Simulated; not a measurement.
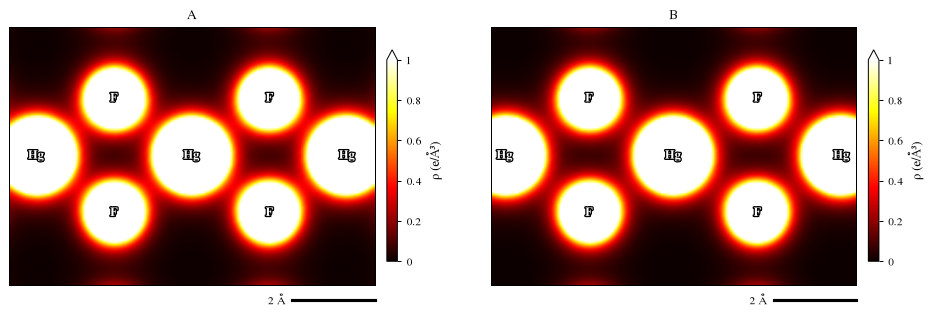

HgF2. The valence electron density of two cells that differ in size and shape, on the (11̄0) plane of each (indices in the axes of the calculation cell), at one length scale and on one colour scale; one has 13.1 and the other 15.3 Å³ an atom.

Space group I4/mmm.

These are results of DFT r2SCAN, scalar-relativistic, plane waves, PAW, not measurements.

The density is the valence pseudo-density of a PAW calculation; it isn't the true density close to the nuclei.

The larger cell:

```
CELL_PARAMETERS angstrom
0.00000 2.88080 2.77000
2.88080 0.00000 2.77000
2.88080 2.88080 0.00000
ATOMIC_POSITIONS crystal
Hg 0.00000 0.00000 0.00000
F 0.25000 0.25000 0.25000
F 0.75000 0.75000 0.75000
```

The smaller cell: a = 3.840 Å, b = 3.840 Å, c = 3.761 Å, α = 60.68°, β = 60.68°, γ = 58.64°.

Question: Which is the denser cell? Describe the effect of the change.

Answer: Panel A is the smaller cell, by 15 % in volume. From the larger cell to the smaller, the shortest Hg–F contact goes from 2.46 to 2.34 Å, and the density at its midpoint from 0.29 to 0.39 e/Å³; the pressure goes from −7 to 11 GPa.

Of two timed runs behind this (r2SCAN single point; inputs of 3 atoms), the shorter took 7.9 s of wall time and the longer 8.3 s, on one thread of Arm Neoverse V1. Launch command: `dft run input.yaml --threads 1 --pin off --max-ram 2560MiB --backend cpu --events-out ev --progress --plain --runs-dir out`. The hosts were shared with other jobs. The program was a development build.
